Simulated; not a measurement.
Single-point calculation, with input and output: Ta (part 1 of 2)

System: Ta (30 atoms in the cell).
Method: DFT PBE, scalar-relativistic, plane waves, PAW, no spin polarisation.

The structure derives from an entry of the Crystallography Open Database. Figures and captions count atoms from 1; the log counts them from 0 in places.

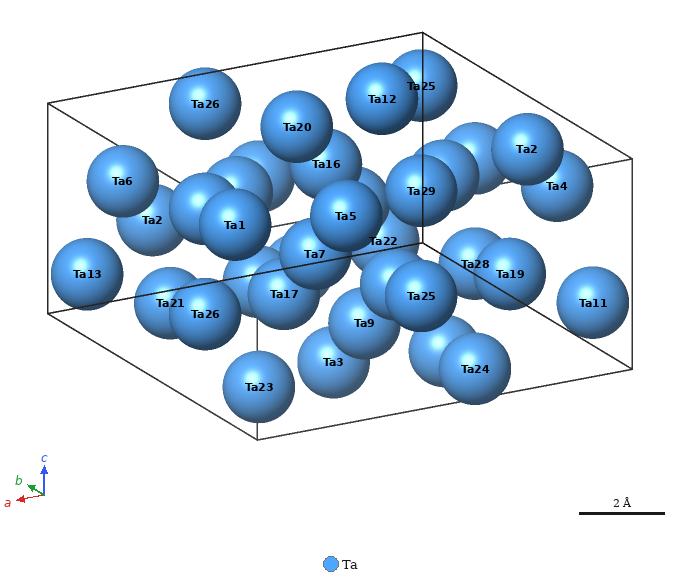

*The structure as given in the input (spheres-only view of the cell of the calculation, seen at an oblique angle; atoms are numbered from 1 in the order of the input). An atom can appear more than once, as a periodic image.*

Key numbers:

- outcome: converged
- space group (tolerance 0.01 Å): P-4 (81)
- electrons treated: 390
- free energy: −297967.3397 eV
- Fermi energy: 18.389 eV
- gap on the k-point mesh: none (metallic)
- pressure: 4.49 GPa
- largest force (length of the vector): 0.335 eV/Å
- hardware: 8 threads of Arm Neoverse V1, 24 GiB of memory available, shared host
- wall time: 20 s (CPU time 2.3 min)
- peak memory: 3.5 GiB

Spin–orbit coupling is left out, which matters for Ta.

The input:
```yaml
crystal:
  lattice:
    - [10.1815, 0.0, 0.0]
    - [0.0, 10.1815, 0.0]
    - [0.0, 0.0, 5.295]
  atoms:
    - { symbol: Ta, position: [0.5, 0.0, 0.2548] }
    - { symbol: Ta, position: [0.0, 0.5, 0.7452] }
    - { symbol: Ta, position: [0.75963, 0.06646, 0.2493] }
    - { symbol: Ta, position: [0.06646, 0.24037, 0.7507] }
    - { symbol: Ta, position: [0.24037, 0.93354, 0.2493] }
    - { symbol: Ta, position: [0.93354, 0.75963, 0.7507] }
    - { symbol: Ta, position: [0.43251, 0.73748, 0.2521] }
    - { symbol: Ta, position: [0.73748, 0.56749, 0.7479] }
    - { symbol: Ta, position: [0.56749, 0.26252, 0.2521] }
    - { symbol: Ta, position: [0.26252, 0.43251, 0.7479] }
    - { symbol: Ta, position: [0.03408, 0.12735, 0.2519] }
    - { symbol: Ta, position: [0.12735, 0.96592, 0.7481] }
    - { symbol: Ta, position: [0.96592, 0.87265, 0.2519] }
    - { symbol: Ta, position: [0.87265, 0.03408, 0.7481] }
    - { symbol: Ta, position: [0.37007, 0.46473, 0.2488] }
    - { symbol: Ta, position: [0.46473, 0.62993, 0.7512] }
    - { symbol: Ta, position: [0.62993, 0.53527, 0.2488] }
    - { symbol: Ta, position: [0.53527, 0.37007, 0.7512] }
    - { symbol: Ta, position: [0.1062, 0.39491, 0.2513] }
    - { symbol: Ta, position: [0.39491, 0.8938, 0.7487] }
    - { symbol: Ta, position: [0.8938, 0.60509, 0.2513] }
    - { symbol: Ta, position: [0.60509, 0.1062, 0.7487] }
    - { symbol: Ta, position: [0.81809, 0.31809, 0.0] }
    - { symbol: Ta, position: [0.31809, 0.18191, 0.0] }
    - { symbol: Ta, position: [0.18191, 0.68191, 0.0] }
    - { symbol: Ta, position: [0.68191, 0.81809, 0.0] }
    - { symbol: Ta, position: [0.81809, 0.3181, 0.5] }
    - { symbol: Ta, position: [0.3181, 0.18191, 0.5] }
    - { symbol: Ta, position: [0.18191, 0.6819, 0.5] }
    - { symbol: Ta, position: [0.6819, 0.81809, 0.5] }
basis:
  ecutwfc: 420
kpoints:
  mp_grid: { grid: [2, 2, 4] }
hamiltonian:
  xc: pbe
scf:
  occupations: { method: gaussian, width: 0.1 }
output:
  forces: true
  stress: true
  eigenvalues: true
```

Launch command:
```bash
dft run input.yaml --threads 8 --pin off --max-ram 22528MiB --backend cpu --events-out ev --progress --plain --runs-dir out
```

Output:
```
Engine: dft, aarch64-unknown-linux-gnu
Pseudopotentials: kind: paw
Pseudopotential: Ta, paw, valence charge 13, recommended cutoff 420 eV (normal), Ta.paw
Functional definition: PBE
  parameter kappa = 0.804
  parameter beta = 0.06672455060314922
  exchange = pbe_x(kappa = kappa, mu = beta*pi^2/3)
  correlation = pbe_c(beta = beta)
Crystal: 30 atoms, lattice volume = 548.895 Å³
Basis set: ecut = 420 eV, 10693 PW (Γ), exchange–correlation on 144×144×72 points (8 copies of the dense FFT grid, shifted against one another)
Bands: 234, of which v1, the nominal top of the filled ones, is band 195 counted from 1 (194 counted from 0)
Symmetry: 4 space group operations
Space group: P-4 (ITA 81), of the structure as read, at distance tolerance 8.2e-5 Å
k-points: 9 of 16 (time reversal used)
Non-local potential: Ta, projectors of the file, l = 0: 3, l = 1: 2, l = 2: 2, l = 3: 1
PAW form: soft (Blöchl's): semilocal exchange-correlation on the pseudo side does not see the compensation charge
PAW one-centre angular grid: Ta, 590 points (default); XC on 64 Gauss nodes
Initial density: superposition of atomic densities (neutral atoms: chi_scale 0, normalization atom), corrected by the library's trained network
Initial wavefunctions: pseudopotential atomic-orbital guess
Functional: x = pbe(κ = 0.804, μ = 0.2195149727645171), c = pbe(β = 0.06672455060314922)
SCF iter   1: F=—  HF=-297967.356119 eV  |F-HF|=—  |Δ(HF+E_count)|=         —  Δρ=4.60e-3  dr2=1.41e-1  ethr=1.77e-3  ⟨swp⟩=6.0  Hψ=8467  notcnv=0
preconditioner: auto → Kerker (q_TF=auto, 2.577 Å⁻¹)  [metal: Δε(μ)=0.005 eV  Ē_g=3.962 eV  σ=0.100 eV  W_gap=0.03  n_scr=164 (ndim 8)  ℏωp=19.4 eV  f_vac=0.000  D(μ)=21.36/eV (n_scr^D=168)]
SCF iter   2: F=—  HF=-297967.341623 eV  |F-HF|=—  |Δ(HF+E_count)|=   1.45e-2  Δρ=2.69e-3  dr2=3.10e-2  ethr=3.61e-5  ⟨swp⟩=1.8  Hψ=2537  notcnv=0
SCF iter   3: F=—  HF=-297967.339217 eV  |F-HF|=—  |Δ(HF+E_count)|=   2.41e-3  Δρ=6.48e-4  dr2=4.18e-3  ethr=7.95e-6  ⟨swp⟩=2.0  Hψ=2466  notcnv=0
SCF iter   4: F=—  HF=-297967.338787 eV  |F-HF|=—  |Δ(HF+E_count)|=   4.30e-4  Δρ=1.40e-4  dr2=1.92e-4  ethr=1.07e-6  ⟨swp⟩=2.0  Hψ=2463  notcnv=0
SCF iter   5: F=—  HF=-297967.338768 eV  |F-HF|=—  |Δ(HF+E_count)|=   1.89e-5  Δρ=5.19e-5  dr2=1.78e-5  ethr=4.93e-8  ⟨swp⟩=2.0  Hψ=2543  notcnv=0
SCF iter   6: F=—  HF=-297967.339651 eV  |F-HF|=—  |Δ(HF+E_count)|=   8.83e-4  Δρ=1.06e-5  dr2=6.60e-7  ethr=4.57e-9  ⟨swp⟩=2.0  Hψ=2505  notcnv=0
SCF iter   7: F=-297967.339651 eV  HF=-297967.339651 eV  |F-HF|=4.38e-8  |Δ(HF+E_count)|=   5.91e-8  Δρ=2.71e-6  dr2=6.63e-8  ethr=2.56e-11  ⟨swp⟩=9.9  Hψ=8370  notcnv=0
SCF 1 converged in 7 iterations: F = -297967.339651 eV  dr2 = 6.63e-8
  greatest PAW one-centre occupation: 1.000 electrons in one spin orbital (limit 2), on the Ta atom at site 1 (counted from 0), in its partial waves of l = 0
```

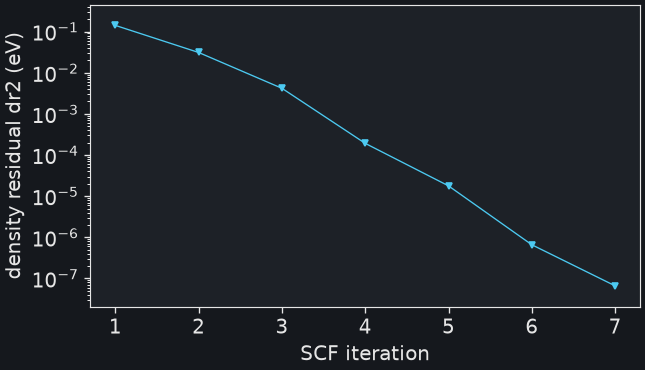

*Convergence of the self-consistent field: density residual dr2 against the SCF iteration.*

The residual falls at every step.

```
SCF converged after 7 iterations
Free energy (F): -297967.339651 eV
Harris-Foulkes:  -297967.339651 eV  (|F-HF|=4.38e-8)
Internal energy: -297967.229645 eV  (E = F + TS)
E sigma→0 (E₀):  -297967.284648 eV
Entropy (-TS):   -0.110006 eV (-3.667 meV/atom)
Fermi energy:    18.388892 eV
--- Per-component energies (eV) ---
  E_band       = -3257.193473
  E_kinetic    = 10970.919440
  E_local      = -16924.570246  (includes V_loc(G=0)·N_el)
  E_nonlocal   = 438.005453
  E_hartree    = 5882.852460
  E_xc         = -6553.710611
  E_vxc        = -6120.979191  (∫ρ·V_xc dr)
  E_paw        = -251897.127828  (= ΣΔE_a)
  E_vpaw       = -3386.275119  (= ΣTr[D̂ρ^β])
  E_aug_tail   = 0.004593  (compensation charges beyond the density's cutoff)
  E_ewald      = -39883.602906
  E_smearing   = -0.110006  (= −TS)
  E_closure    = 0.000000  (closes the sum)
  Σ components = -297967.339651   (vs F -297967.339651, Δ=0.00e0)
--- Forces (eV/Å), atoms counted from 1 ---
  atom   1  Ta    -0.00000000     0.00000000    -0.26883769
  atom   2  Ta     0.00000000     0.00000000     0.26883769
  atom   3  Ta     0.02459170     0.09566996    -0.05148463
  atom   4  Ta     0.09566996    -0.02459170     0.05148463
  atom   5  Ta    -0.02459170    -0.09566996    -0.05148463
  atom   6  Ta    -0.09566996     0.02459170     0.05148463
  atom   7  Ta     0.07701675     0.21037351    -0.09779932
  atom   8  Ta     0.21037351    -0.07701675     0.09779932
  atom   9  Ta    -0.07701675    -0.21037351    -0.09779932
  atom  10  Ta    -0.21037351     0.07701675     0.09779932
  atom  11  Ta     0.07342528     0.32108718    -0.05887014
  atom  12  Ta     0.32108718    -0.07342528     0.05887014
  atom  13  Ta    -0.07342528    -0.32108718    -0.05887014
  atom  14  Ta    -0.32108718     0.07342528     0.05887014
  atom  15  Ta     0.24648223     0.10370081    -0.02386826
  atom  16  Ta     0.10370081    -0.24648223     0.02386826
  atom  17  Ta    -0.24648223    -0.10370081    -0.02386826
  atom  18  Ta    -0.10370081     0.24648223     0.02386826
  atom  19  Ta    -0.21700663    -0.06120838    -0.15264389
  atom  20  Ta    -0.06120838     0.21700663     0.15264389
  atom  21  Ta     0.21700663     0.06120838    -0.15264389
  atom  22  Ta     0.06120838    -0.21700663     0.15264389
  atom  23  Ta     0.02671417     0.01826714     0.07114928
  atom  24  Ta     0.01826714    -0.02671417    -0.07114928
  atom  25  Ta    -0.02671417    -0.01826714     0.07114928
  atom  26  Ta    -0.01826714     0.02671417    -0.07114928
  atom  27  Ta     0.04215529    -0.02396368    -0.11565794
  atom  28  Ta    -0.02396368    -0.04215529     0.11565794
  atom  29  Ta    -0.04215529     0.02396368    -0.11565794
  atom  30  Ta     0.02396368     0.04215529     0.11565794
  max |Σ_I F_I| component: 1.21e-16 eV/Å
--- Stress (GPa, compression-positive) ---
        4.515128       0.000000      -0.000000
       -0.000000       4.515128      -0.000000
       -0.000000      -0.000000       4.447936
  P = ⅓ Tr σ = 4.4927 GPa (44.927 kbar)
--- Band table (eV; the first three rows and the last of 9) ---
  k-point 0: bands = ["-49.0178", "-49.0161", "-49.0042", "-49.0042", "-48.8831", "-48.8681", "-48.8540", "-48.8469", "-48.8469", "-48.8428", "-48.8387", "-48.8370", "-48.8100", "-48.8100", "-48.8039", "-48.8039", "-48.7139", "-48.7138", "-48.7138", "-48.7138", "-48.6626", "-48.6476", "-48.6462", "-48.6462", "-48.6161", "-48.6126", "-48.6126", "-48.6075", "-48.5061", "-48.5058", "-16.2405", "-16.2210", "-16.2210", "-16.1526", "-15.9775", "-15.9280", "-15.9100", "-15.9052", "-15.9052", "-15.8592",
      "-15.8507", "-15.8507", "-15.8166", "-15.7920", "-15.7764", "-15.7684", "-15.7159", "-15.7159", "-15.6618", "-15.6562", "-15.6562", "-15.6467", "-15.5577", "-15.5536", "-15.5536", "-15.5446", "-15.5446", "-15.5358", "-15.5028", "-15.5007", "-15.5007", "-15.4595", "-15.4340", "-15.4340", "-15.4074", "-15.3955", "-15.3870", "-15.3870", "-15.3840", "-15.3815", "-15.3708", "-15.3455", "-15.3409", "-15.3409", "-15.2973", "-15.2940", "-15.2669", "-15.2669", "-15.2513", "-15.2419",
      "-15.2112", "-15.2112", "-15.2063", "-15.2025", "-15.2007", "-15.1964", "-15.1674", "-15.1674", "-15.1134", "-15.0900", "-15.0328", "-15.0328", "-15.0236", "-15.0236", "-14.9991", "-14.9637", "-14.9596", "-14.9439", "-14.9436", "-14.9436", "-14.9405", "-14.9354", "-14.9349", "-14.9349", "-14.9077", "-14.9067", "-14.9012", "-14.9012", "-14.8997", "-14.8931", "-14.8931", "-14.8491", "-14.7358", "-14.7358", "-14.6810", "-14.6810", "-14.5976", "-14.5936", "-14.5936", "-14.5797",
      "10.4690", "12.4656", "12.4656", "12.4835", "12.5064", "13.6838", "13.7054", "13.8055", "13.8055", "14.0894", "14.2874", "14.3360", "14.5511", "14.5511", "14.7128", "14.7319", "14.9431", "14.9431", "15.0590", "15.1122", "15.1584", "15.1584", "15.7045", "15.9438", "16.0025", "16.0025", "16.0495", "16.1136", "16.1136", "16.1356", "16.1356", "16.1624", "16.3550", "16.4137", "16.4285", "16.4822", "16.4822", "16.5378", "16.5378", "16.6880",
      "16.7824", "16.7824", "16.7945", "16.8513", "16.9092", "17.0258", "17.0685", "17.0853", "17.0853", "17.1107", "17.1309", "17.1654", "17.2741", "17.2972", "17.2972", "17.3161", "17.3424", "17.3424", "17.4306", "17.5151", "17.5523", "17.6354", "17.7262", "17.7262", "17.7310", "17.8323", "17.8323", "17.9712", "18.1926", "18.2088", "18.2088", "18.2594", "18.2768", "18.3782", "18.3782", "18.3987", "18.4793", "18.5671", "18.7526", "18.7656",
      "18.7656", "18.9130", "18.9130", "18.9509", "19.0982", "19.1850", "19.4652", "19.5946", "19.5946", "19.6164", "19.8230", "20.0174", "20.0174", "20.0280", "20.1311", "20.3040", "20.3040", "20.4261", "20.5005", "20.5151", "20.5151", "20.5502", "20.6420", "20.6420", "20.7138", "21.1052", "21.1052", "21.2895", "21.2896", "21.3577", "21.3577", "21.5419", "21.5933", "21.7120"]
```
